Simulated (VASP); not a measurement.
# Geometry relaxation, with input and output: MgSe (part 1 of 2)

- system: MgSe (F-43m, 2 atoms in the cell)
- method: Kohn-Sham DFT of a periodic cell, revTPSS, VASP PAW PBE potentials, recommended, no spin polarisation (VASP 6.6.1)

The structure derives from a Materials Project entry.

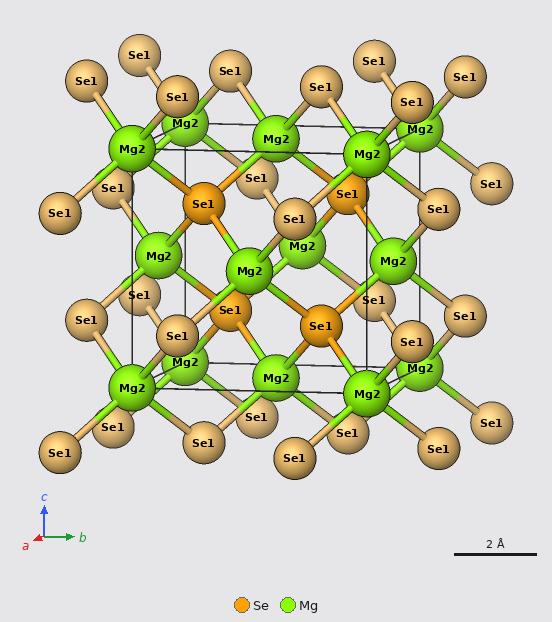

**Figure 1.** The input geometry (ball-and-stick view of the cell 4 times as large as that of the calculation, set on its symmetry axes, seen slightly off an axis; neighbours outside the cell are drawn fainter; atoms are numbered from 1 in the order of the input). Near neighbours in the crystal (not all of them lie inside the picture): Se has 4 Mg at 2.57 Å; Mg has 4 Se at 2.57 Å.

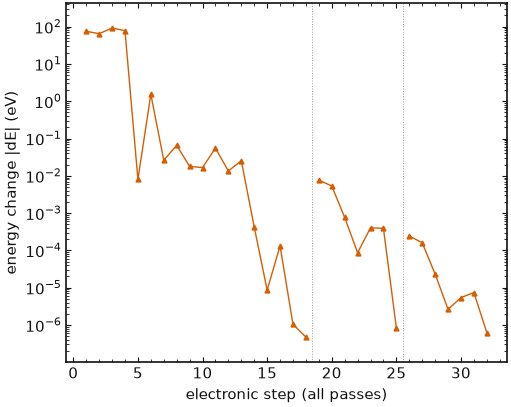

**Figure 2.** Convergence of the self-consistent field: energy change |dE| against the electronic step. Each stretch between dotted lines is the SCF of one geometry step of a relaxation. The 3 ionic steps take 7 to 18 electronic steps each. The density is held fixed in the first few steps, and dE rises again when its update begins.

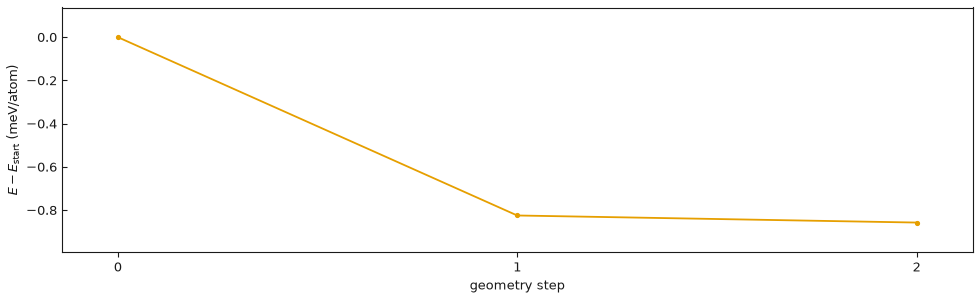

**Figure 3.** Progress of the relaxation, step by step (steps are counted from 0). The energy falls by 0.9 meV per atom in 2 geometry steps. All forces vanish by symmetry, so only the cell relaxes. The atoms keep their places relative to the cell (all moves are under 0.005 Å). Cell: a = b = c 5.938 → 5.966 Å (+0.5 %). Volume +1.5 %. Among the contacts that change: Se1–Mg2 2.571 → 2.584 Å. The space group stays F-43m (No. 216). (Atoms are counted from 1 in the order of the input.)

The input and output of the run follow.

### INCAR
```
PREC = Accurate
ENCUT = 600
EDIFF = 1E-6
ISMEAR = 0
SIGMA = 0.05
LREAL = False
LASPH = True
NELM = 80
ALGO = Normal
ISIF = 3
LWAVE = False
LCHARG = False
METAGGA = RTPSS
LMIXTAU = True
IBRION = 2
NSW = 40
EDIFFG = -0.005
```

### KPOINTS
```
Automatic mesh
0
Gamma
  8 8 8
```

### POSCAR
```
MgSe
1.0
    0.0000000000      2.9689276942      2.9689276942
    2.9689276942      0.0000000000      2.9689276942
    2.9689276942      2.9689276942      0.0000000000
Se Mg
1 1
Direct
    0.7500000000      0.7500000000      0.7500000000
    0.0000000000      0.0000000000      0.0000000000
```

Launch command:
```bash
cat potpaw_PBE.64/Se/POTCAR potpaw_PBE.64/Mg/POTCAR > POTCAR
mpirun -np 1 vasp_std > vasp.out
```

### OSZICAR
```
N       E                     dE             d eps       ncg     rms          rms(c)
DAV:   1     0.748811908207E+02    0.74881E+02   -0.13609E+04   464   0.811E+04
DAV:   2     0.102222635913E+02   -0.64659E+02   -0.63454E+02   520   0.173E+02
DAV:   3    -0.812967662633E+02   -0.91519E+02   -0.90348E+02   712   0.734E+01
DAV:   4    -0.320210782958E+01    0.78095E+02   -0.26553E+02   640   0.592E+01
DAV:   5    -0.321012202676E+01   -0.80142E-02   -0.80250E-02   704   0.286E+00    0.316E+00
DAV:   6    -0.167410467196E+01    0.15360E+01   -0.85588E-01   560   0.147E+01    0.192E+00
DAV:   7    -0.170023598546E+01   -0.26131E-01   -0.16063E+03   464   0.957E+04    0.168E+00
DAV:   8    -0.163474002504E+01    0.65496E-01   -0.46230E-01   488   0.794E+00    0.966E-01
DAV:   9    -0.161688226209E+01    0.17858E-01   -0.10394E+03   464   0.571E+04    0.644E-01
DAV:  10    -0.160025606650E+01    0.16626E-01   -0.17895E-01   464   0.702E+00    0.492E-01
DAV:  11    -0.165565208456E+01   -0.55396E-01   -0.38059E-02   480   0.206E+00    0.128E-01
DAV:  12    -0.164224458196E+01    0.13408E-01   -0.17193E-02   464   0.151E+00    0.167E-01
DAV:  13    -0.166761192908E+01   -0.25367E-01   -0.66854E-03   512   0.974E-01    0.548E-02
DAV:  14    -0.166803683366E+01   -0.42490E-03   -0.23617E-04   688   0.143E-01    0.218E-02
DAV:  15    -0.166802820672E+01    0.86269E-05   -0.10848E-04   488   0.953E-02    0.147E-02
DAV:  16    -0.166815975728E+01   -0.13155E-03   -0.76411E-05   480   0.940E-02    0.762E-03
DAV:  17    -0.166815871081E+01    0.10465E-05   -0.45353E-06   544   0.218E-02    0.740E-03
DAV:  18    -0.166815823905E+01    0.47177E-06   -0.27944E-08   328   0.198E-03
   1 F= -.16681582E+01 E0= -.16681582E+01  d E =-.166816E+01
       N       E                     dE             d eps       ncg     rms          rms(c)
DAV:   1    -0.167582626310E+01   -0.76676E-02   -0.16940E-01   464   0.247E+00    0.488E-01
DAV:   2    -0.167050297558E+01    0.53233E-02   -0.17698E-02   472   0.726E-01    0.176E-01
DAV:   3    -0.166973485213E+01    0.76812E-03   -0.57414E-03   472   0.424E-01    0.112E-01
DAV:   4    -0.166982117895E+01   -0.86327E-04   -0.89991E-05   512   0.968E-02    0.955E-02
DAV:   5    -0.166941843196E+01    0.40275E-03   -0.16082E-04   464   0.129E-01    0.114E-02
DAV:   6    -0.166980841768E+01   -0.38999E-03   -0.17932E-04   464   0.133E-01    0.395E-03
DAV:   7    -0.166980757631E+01    0.84136E-06   -0.92556E-06   464   0.330E-02
   2 F= -.16698076E+01 E0= -.16698076E+01  d E =-.164934E-02
       N       E                     dE             d eps       ncg     rms          rms(c)
DAV:   1    -0.167005124779E+01   -0.24283E-03   -0.51412E-03   464   0.437E-01    0.852E-02
DAV:   2    -0.166989096814E+01    0.16028E-03   -0.49475E-04   472   0.122E-01    0.306E-02
DAV:   3    -0.166986780794E+01    0.23160E-04   -0.18841E-04   464   0.747E-02    0.204E-02
DAV:   4    -0.166987044256E+01   -0.26346E-05   -0.23784E-06   512   0.168E-02    0.167E-02
DAV:   5    -0.166986502847E+01    0.54141E-05   -0.32801E-06   464   0.242E-02    0.201E-03
DAV:   6    -0.166987244518E+01   -0.74167E-05   -0.38002E-06   464   0.306E-02    0.845E-04
DAV:   7    -0.166987306920E+01   -0.62402E-06   -0.55619E-07   448   0.114E-02
   3 F= -.16698731E+01 E0= -.16698731E+01  d E =-.171483E-02
```

### Parts of OUTCAR
```
PREC = Accurate
   ENCUT = 600
   EDIFF = 1E-6
   ISMEAR = 0
   LREAL = False
   LASPH = True
   NELM = 80
   ISIF = 3
   METAGGA = RTPSS
   IBRION = 2
   NSW = 40
   EDIFFG = -0.005

 ion  position               nearest neighbor table
   1  0.750  0.750  0.750-   2 2.57   2 2.57   2 2.57   2 2.57
   2  0.000  0.000  0.000-   1 2.57   1 2.57   1 2.57   1 2.57

  LATTYP: Found a face centered cubic cell.
 ALAT       =     5.9378553884

  Lattice vectors:

 A1 = (   0.0000000000,   2.9689276942,   2.9689276942)
 A2 = (   2.9689276942,   0.0000000000,   2.9689276942)
 A3 = (   2.9689276942,   2.9689276942,   0.0000000000)

Analysis of symmetry for initial positions (statically):
=====================================================================
 Subroutine PRICEL returns:
 Original cell was already a primitive cell.

 Routine SETGRP: Setting up the symmetry group for a
 face centered cubic supercell.

 Subroutine GETGRP returns: Found 24 space group operations
 (whereof 24 operations were pure point group operations)
 out of a pool of 48 trial point group operations.

The static configuration has the point symmetry T_d .

Analysis of symmetry for dynamics (positions and initial velocities):
=====================================================================
 Subroutine PRICEL returns:
 Original cell was already a primitive cell.

 Routine SETGRP: Setting up the symmetry group for a
 face centered cubic supercell.

 Subroutine GETGRP returns: Found 24 space group operations
 (whereof 24 operations were pure point group operations)
 out of a pool of 48 trial point group operations.

The dynamic configuration has the point symmetry T_d .

 Subroutine INISYM returns: Found 24 space group operations
 (whereof 24 operations are pure point group operations),
 and found     1 'primitive' translations

----------------------------------------------------------------------------------------

                                     Primitive cell

  volume of cell :      52.3394

  direct lattice vectors                    reciprocal lattice vectors
     0.000000000  2.968927694  2.968927694    -0.168410972  0.168410972  0.168410972
     2.968927694  0.000000000  2.968927694     0.168410972 -0.168410972  0.168410972
     2.968927694  2.968927694  0.000000000     0.168410972  0.168410972 -0.168410972

  length of vectors
     4.198697811  4.198697811  4.198697811     0.291696361  0.291696361  0.291696361

  position of ions in fractional coordinates (direct lattice)
     0.750000000  0.750000000  0.750000000
     0.000000000  0.000000000  0.000000000

  ion indices of the primitive-cell ions
   primitive index   ion index
                 1           1
                 2           2

----------------------------------------------------------------------------------------

 KPOINTS: Automatic mesh

Automatic generation of k-mesh.
 Grid dimensions read from file:
 generate k-points for:    8    8    8

 Generating k-lattice:

  Cartesian coordinates                     Fractional coordinates (reciprocal lattice)
    -0.021051372  0.021051372  0.021051372     0.125000000  0.000000000  0.000000000
     0.021051372 -0.021051372  0.021051372     0.000000000  0.125000000  0.000000000
     0.021051372  0.021051372 -0.021051372     0.000000000  0.000000000  0.125000000

  Length of vectors
     0.036462045  0.036462045  0.036462045

  Shift w.r.t. Gamma in fractional coordinates (k-lattice)
     0.000000000  0.000000000  0.000000000

 Subroutine IBZKPT returns following result:
 ===========================================

 Found     29 irreducible k-points:

 Following reciprocal coordinates:
            Coordinates               Weight
  0.000000  0.000000  0.000000      1.000000
  0.125000  0.000000  0.000000      8.000000
  0.250000  0.000000  0.000000      8.000000
  0.375000  0.000000  0.000000      8.000000
  0.500000  0.000000  0.000000      4.000000
  0.125000  0.125000  0.000000      6.000000
  0.250000  0.125000  0.000000     24.000000
  0.375000  0.125000  0.000000     24.000000
  0.500000  0.125000  0.000000     24.000000
 -0.375000  0.125000  0.000000     24.000000
 -0.250000  0.125000  0.000000     24.000000
 -0.125000  0.125000  0.000000     12.000000
  0.250000  0.250000  0.000000      6.000000
  0.375000  0.250000  0.000000     24.000000
  0.500000  0.250000  0.000000     24.000000
 -0.375000  0.250000  0.000000     24.000000
 -0.250000  0.250000  0.000000     12.000000
  0.375000  0.375000  0.000000      6.000000
  0.500000  0.375000  0.000000     24.000000
 -0.375000  0.375000  0.000000     12.000000
  0.500000  0.500000  0.000000      3.000000
  0.375000  0.250000  0.125000     24.000000
  0.500000  0.250000  0.125000     48.000000
 -0.375000  0.250000  0.125000     24.000000
 [... further k-points ...]
```
